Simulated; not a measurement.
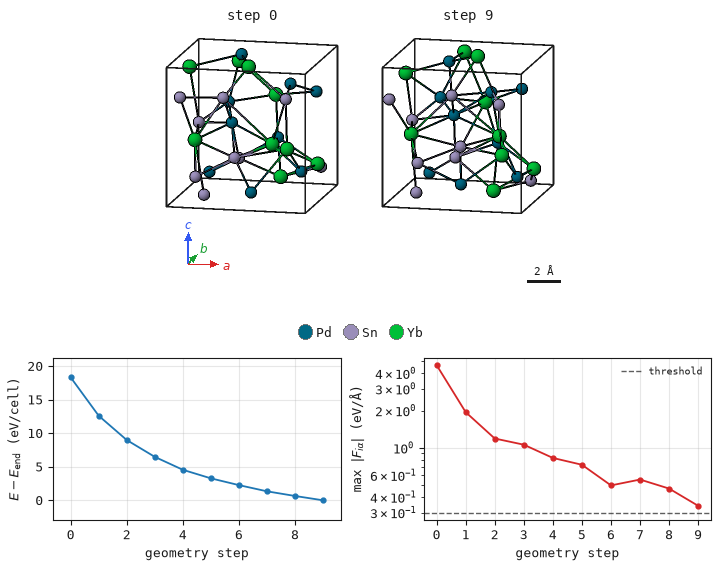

First and last geometry of a relaxation of an amorphous cell of composition YbSnPd (coarse preliminary run), with the history of the run. The picture is a ball-and-stick view of the cell of the calculation, seen slightly off an axis.

All numbers below come from an electronic-structure code, DFT PBE, scalar-relativistic, plane waves, PAW. Settings: plane-wave cutoff 420 eV; k-point mesh 1 × 1 × 1; occupations gaussian; smearing width 0.1 eV; no spin polarisation; atoms relaxed in a fixed cell; force threshold 0.3 eV/Å; at most 10 steps.

> What do the curves and the structures tell?

The relaxation stopped without meeting its thresholds, so the last structure isn't shown to be converged. It used up its limit of 10 steps. After 9 geometry steps the energy has fallen by 18.315 eV per cell of the calculation. Largest force component: 4.7 eV/Å at the start, 0.34 eV/Å at the end. The largest move is that of a Sn atom, 1.17 Å along [1 −1 2]. By element the largest moves are Sn 1.17 Å, Pd 1.10 Å, Yb 1.06 Å. The cell doesn't change. Some distances before and after: Pd–Sn 4.680 → 2.766 Å, Sn–Yb 5.718 → 4.092 Å, Pd–Yb 4.719 → 3.121 Å, Sn–Yb 4.891 → 3.384 Å. New bonds form: Pd–Pd (4.40 → 2.98 Å), Pd–Sn (3.63 → 2.78 Å), Pd–Sn (3.81 → 2.75 Å), Pd–Sn (4.68 → 2.77 Å). Bond angles that change, for instance: Yb–Sn–Yb 158.8° → 114.5°, Pd–Yb–Yb 123.3° → 166.4°, Sn–Pd–Yb 79.1° → 118.8°. Cost: 49 s on 8 threads of Arm Neoverse V1 (shared host), peak memory 1 GiB.

Limits of the set-up: 4f states are treated without a Hubbard U.
